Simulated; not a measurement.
**Single-point calculation of TaN (part 2 of 2)**

The same run, continued: TaN (P-62m, 6 atoms in the cell); DFT PBE+U, scalar-relativistic, plane waves, PAW, Ueff = 3 eV on Ta atom 1 d; Ueff = 3 eV on Ta atom 2 d; Ueff = 3 eV on Ta atom 3 d, spin-polarised; cutoff 420 eV, 4×4×6 k-mesh, Gaussian smearing of 0.05 eV, collinear spins. The structure derives from an entry of the Crystallography Open Database. It belongs to a series of runs on one base structure; here: random orbitals: harmonics, high filling.

Geometry of the input (Å; fractional positions):
```
5.1960  0.0000  0.0000
-2.5980  4.4999  0.0000
0.0000  0.0000  2.9110
Ta 0.3333  0.6667  0.5000
Ta 0.6667  0.3333  0.5000
Ta 0.0000  0.0000  0.0000
N  0.3928  0.0000  0.0000
N  0.6071  0.6071  0.0000
N  -0.0000  0.3928  0.0000
```

```
SCF converged after 20 iterations
Magnetization: 0.0000 μB (27.0000 up, 27.0000 down)
Absolute magnetization: 0.0000 μB (∫|ρ↑−ρ↓|, with the PAW one-centre terms)
Spin contamination: 0.0000 ħ² per cell (⟨S²⟩ above its minimum at these occupations)
Per-site moments (μB) at R_I (Å): [(6.358674832389123e-6, 0.892213750721576), (4.372675930375278e-6, 0.892213750721576), (2.8593277357472183e-7, 0.8420150719977306), (-6.456347012528454e-7, 0.8420150719977306), (-6.631074304896234e-7, 0.8420150719977306), (-1.1590811583599796e-6, 0.8420150719977306)]
Free energy (F): -30945.355656 eV
Harris-Foulkes:  -30945.355656 eV  (|F-HF|=8.73e-11)
Internal energy: -30945.352173 eV  (E = F + TS)
E sigma→0 (E₀):  -30945.353915 eV
Entropy (-TS):   -0.003483 eV (-0.581 meV/atom)
Fermi energy:    20.032541 eV
--- Per-component energies (eV) ---
  E_band       = -214.485948
  E_kinetic    = 1499.206437
  E_local      = -2029.883075  (includes V_loc(G=0)·N_el)
  E_nonlocal   = 179.878270
  E_hartree    = 688.557973
  E_xc         = -839.556919
  E_vxc        = -846.672787  (∫ρ·V_xc dr)
  E_hubbard    = 10.302018  (on-site DFT+U / exact-exchange correction)
  E_vhub       = 4.065408  (the Hubbard potential's part of the band-sum identity)
  E_paw        = -25572.952018  (= ΣΔE_a)
  E_vpaw       = -398.197107  (= ΣTr[D̂ρ^β])
  E_aug_tail   = 0.000857  (compensation charges beyond the density's cutoff)
  E_ewald      = -4880.905716
  E_smearing   = -0.003483  (= −TS)
  E_closure    = 0.000000  (closes the sum)
  Σ components = -30945.355656   (vs F -30945.355656, Δ=0.00e0)
--- Specified on-site occupations, and those of the state reported ---
  electrons in the specified blocks: 6.3000 specified, 11.0257 found
  site 1 (l=d) ↑: largest change of an orbital's occupation 0.6695; electrons 2.0000 specified, 1.8189 found; spectral distance 0.9494
  site 0 (l=d) ↑: largest change of an orbital's occupation 0.6695; electrons 2.0000 specified, 1.8189 found; spectral distance 0.9494
  site 2 (l=d) ↑: largest change of an orbital's occupation 0.6167; electrons 2.0000 specified, 1.8750 found; spectral distance 0.9560
  site 2 (l=d) ↓: largest change of an orbital's occupation 0.4774; electrons 0.1000 specified, 1.8750 found; spectral distance 0.8057
  site 1 (l=d) ↓: largest change of an orbital's occupation 0.4328; electrons 0.1000 specified, 1.8189 found; spectral distance 0.7795
  site 0 (l=d) ↓: largest change of an orbital's occupation 0.4328; electrons 0.1000 specified, 1.8189 found; spectral distance 0.7795
--- Forces (eV/Å), atoms counted from 1 ---
  atom   1  Ta     0.00000534     0.00001407     0.00000000
  atom   2  Ta    -0.00001010    -0.00000796     0.00000000
  atom   3  Ta     0.00000667    -0.00000510    -0.00000000
  atom   4  N      0.04579074     0.00000006     0.00000000
  atom   5  N     -0.02289394    -0.03965668     0.00000000
  atom   6  N     -0.02289445     0.03965274     0.00000000
  max |Σ_I F_I| component: 4.25e-6 eV/Å
--- Stress (GPa, compression-positive) ---
        7.401515       0.000003       0.000000
        0.000003       7.401486       0.000000
        0.000000       0.000000       8.333794
  P = ⅓ Tr σ = 7.7123 GPa (77.123 kbar)
--- Band table (eV; the first three rows and the last of 80) ---
  k-point 0 ↑: bands = ["-49.7652", "-49.7190", "-49.1497", "-16.5640", "-16.5640", "-16.2230", "-16.2230", "-16.0202", "-15.9132", "-15.8096", "-15.8096", "-15.1553", "1.5084", "4.2997", "4.2997", "10.4921", "13.3352", "13.3352", "13.3541", "14.2828", "14.2828", "14.9390", "14.9390", "15.4932", "16.5309", "17.8812", "19.1180", "19.1180", "20.8215", "20.8215", "21.6457", "21.8873", "21.8873", "22.2908", "23.3612", "23.3612"]
  k-point 1 ↑: bands = ["-49.7542", "-49.7091", "-49.1401", "-16.5288", "-16.5288", "-16.2407", "-16.1835", "-16.1835", "-16.1105", "-15.8077", "-15.8077", "-15.3269", "2.0076", "4.1907", "4.1907", "11.3728", "12.9430", "12.9430", "13.5617", "14.0642", "14.0642", "14.5128", "14.7852", "14.7852", "17.4258", "18.4431", "18.4431", "19.0510", "21.5401", "21.5401", "21.9677", "21.9677", "22.0910", "22.7813", "23.6087", "23.6087"]
  k-point 2 ↑: bands = ["-49.7305", "-49.6884", "-49.1208", "-16.6600", "-16.4890", "-16.4588", "-16.4588", "-16.0974", "-16.0974", "-15.8117", "-15.8117", "-15.6568", "3.1226", "3.9447", "3.9447", "11.8256", "12.3311", "12.3311", "13.2761", "13.2761", "13.3367", "15.0259", "15.0259", "15.1029", "17.7092", "17.7092", "19.9824", "21.6410", "21.6513", "21.6513", "22.2271", "22.2271", "23.2539", "23.4865", "23.4865", "23.9203"]
  k-point 39 ↓: bands = ["-49.7020", "-49.6907", "-49.1076", "-16.8212", "-16.7325", "-16.4516", "-16.3545", "-16.1470", "-16.0191", "-15.8193", "-15.7926", "-15.7887", "3.5294", "3.9224", "4.1790", "11.2745", "12.1667", "12.2554", "12.4571", "12.9795", "13.6992", "14.4714", "15.1376", "15.9538", "16.7806", "18.0001", "19.1014", "20.4990", "21.4609", "23.2288", "23.2735", "23.4020", "23.5573", "24.1512", "24.8104", "25.5134"]
Occupation matrices written to [file]
--- Löwdin populations: 6 sites ---
  site symbol       q [e]    m [muB]
     0     Ta     12.0929     0.0000
     1     Ta     12.0929     0.0000
     2     Ta     12.3364     0.0000
     3      N      5.7279    -0.0000
     4      N      5.7279    -0.0000
     5      N      5.7279    -0.0000
  spilling = 0.005445 (of n_electrons = 54.000000)
--- Occupation matrices: 3 shells (run DFT+U table (all-electron-ortho-atomic); ε = 1.04e-3) ---
  Ta0 d_5D: site group C3h (-6)
  Ta0 d_5D up     Tr n = 1.8189  λ = 0.300 0.300 0.383 0.383 0.453  [2× xz 0.50 E''(1.00) | 2× x2-y2 0.50 E'(1.00) | z2 1.00 A'(1.00)]
  Ta0 d_5D dn     Tr n = 1.8189  λ = 0.300 0.300 0.383 0.383 0.453  [2× xz 0.50 E''(1.00) | 2× x2-y2 0.50 E'(1.00) | z2 1.00 A'(1.00)]
  specified occupation → Ta0 d_5D up: matrix, ‖Δ‖_F = 1.1605, Tr Δ = +0.1811, displaced = 1.2486, d_λ = 0.9494; orbital distance = 1.8708
  specified occupation → Ta0 d_5D dn: matrix, ‖Δ‖_F = 0.7795, Tr Δ = -1.7189, displaced = 0.8595, d_λ = 0.7795; orbital distance = 0.0000
  Ta1 d_5D: site group C3h (-6)
  Ta1 d_5D up     Tr n = 1.8189  λ = 0.300 0.300 0.383 0.383 0.453  [2× xz 0.50 E''(1.00) | 2× x2-y2 0.50 E'(1.00) | z2 1.00 A'(1.00)]
  Ta1 d_5D dn     Tr n = 1.8189  λ = 0.300 0.300 0.383 0.383 0.453  [2× xz 0.50 E''(1.00) | 2× x2-y2 0.50 E'(1.00) | z2 1.00 A'(1.00)]
  specified occupation → Ta1 d_5D up: matrix, ‖Δ‖_F = 1.0912, Tr Δ = +0.1811, displaced = 1.1664, d_λ = 0.9494; orbital distance = 1.5811
  specified occupation → Ta1 d_5D dn: matrix, ‖Δ‖_F = 0.7795, Tr Δ = -1.7189, displaced = 0.8595, d_λ = 0.7795; orbital distance = 0.0000
  Ta2 d_5D: site group D3h (-6m2)
  Ta2 d_5D up     Tr n = 1.8750  λ = 0.336 0.336 0.353 0.353 0.497  [2× x2-y2 0.50 E'(1.00) | 2× xz 0.50 E''(1.00) | z2 1.00 A1'(1.00)]
  Ta2 d_5D dn     Tr n = 1.8750  λ = 0.336 0.336 0.353 0.353 0.497  [2× x2-y2 0.50 E'(1.00) | 2× xz 0.50 E''(1.00) | z2 1.00 A1'(1.00)]
  specified occupation → Ta2 d_5D up: matrix, ‖Δ‖_F = 0.9560, Tr Δ = +0.1250, displaced = 1.0268, d_λ = 0.9560; orbital distance = 0.7071
  specified occupation → Ta2 d_5D dn: matrix, ‖Δ‖_F = 0.8057, Tr Δ = -1.7750, displaced = 0.8875, d_λ = 0.8057; orbital distance = 0.0000
  Tr n, λ and their labels are of the run-group-symmetrised matrices; stabiliser: 24 of 24 elements of G0×{1,Θ} (closed), max defect 1.0e-5 at τ = 2.2e-4
```

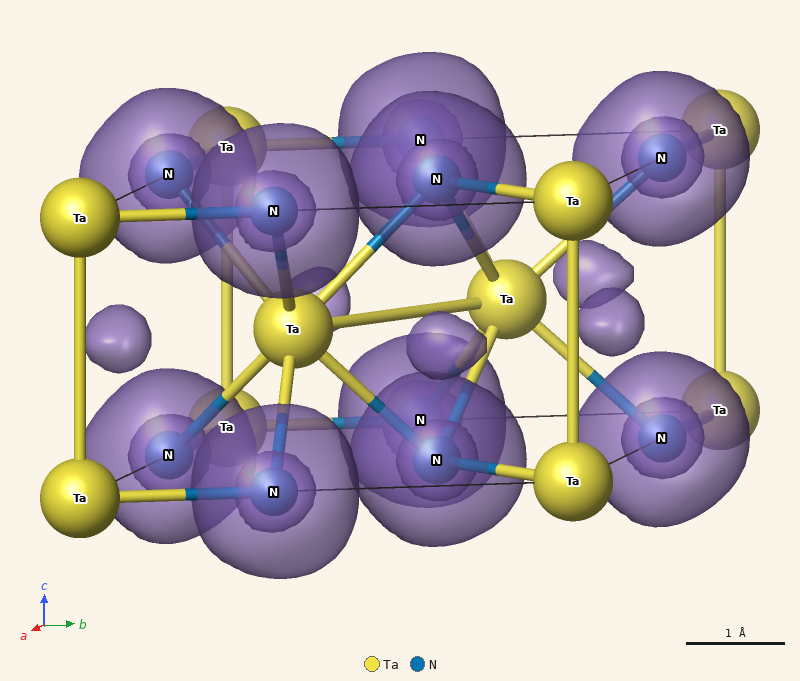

**Figure 1.** Isosurface of the ELF at 0.65 (purple), seen slightly off an axis. Core shells and regions of very low density are left out. Sticks mark near contacts. The outline is the cell set on symmetry axes. Along the contacts the grid gives the following. Ta–N (2.04 Å): the ELF is about 0.30 at the midpoint; a polar contact without a shared pair, in a metal. Ta–Ta (2.91 Å): the ELF is about 0.25 at the midpoint; no shared electron pair. The plotted fields are those of the smooth pseudo-waves, so they aren't physical inside the PAW spheres.

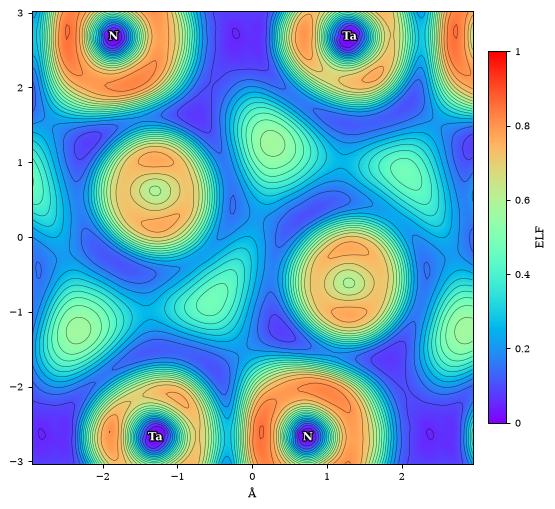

**Figure 2.** Electron localisation function on the (101) plane of the conventional cell. Atoms in the plane: Ta and N. Ta–N (2.04 Å): the ELF is about 0.30 at the midpoint (a polar contact without a shared pair, in a metal). The strong features right at Ta lie inside the PAW spheres (semicore, d or f shells) and say nothing about bonding.

### Key numbers

```json
{"quantity": "outcome", "value": "converged"}
{"quantity": "space group (tolerance 0.01 Å)", "value": "P-62m (189)"}
{"quantity": "electrons treated", "value": "54"}
{"quantity": "free energy", "value": "−30945.3557 eV"}
{"quantity": "Fermi energy", "value": "20.033 eV"}
{"quantity": "gap on the k-point mesh", "value": "none (metallic)"}
{"quantity": "net moment of the cell", "value": "0.00 μB"}
{"quantity": "integrated absolute moment", "value": "0.00 μB"}
{"quantity": "pressure", "value": "7.71 GPa"}
{"quantity": "largest force (length of the vector)", "value": "0.046 eV/Å"}
{"quantity": "wall time", "value": "60 s (CPU time 2 min)"}
{"quantity": "peak memory", "value": "0.51 GiB"}
```

### Remarks

The program warns: starting moments were lost or changed; the typed occupations were not kept; the occupation matrices lower the symmetry. Spin–orbit coupling is left out, which matters for Ta. The cell is under a pressure of 7.7 GPa at this level, so it is not at its volume of zero pressure.

Hardware: 4 threads of AMD EPYC (Zen 3). The host was shared with other jobs. The program was a development build.
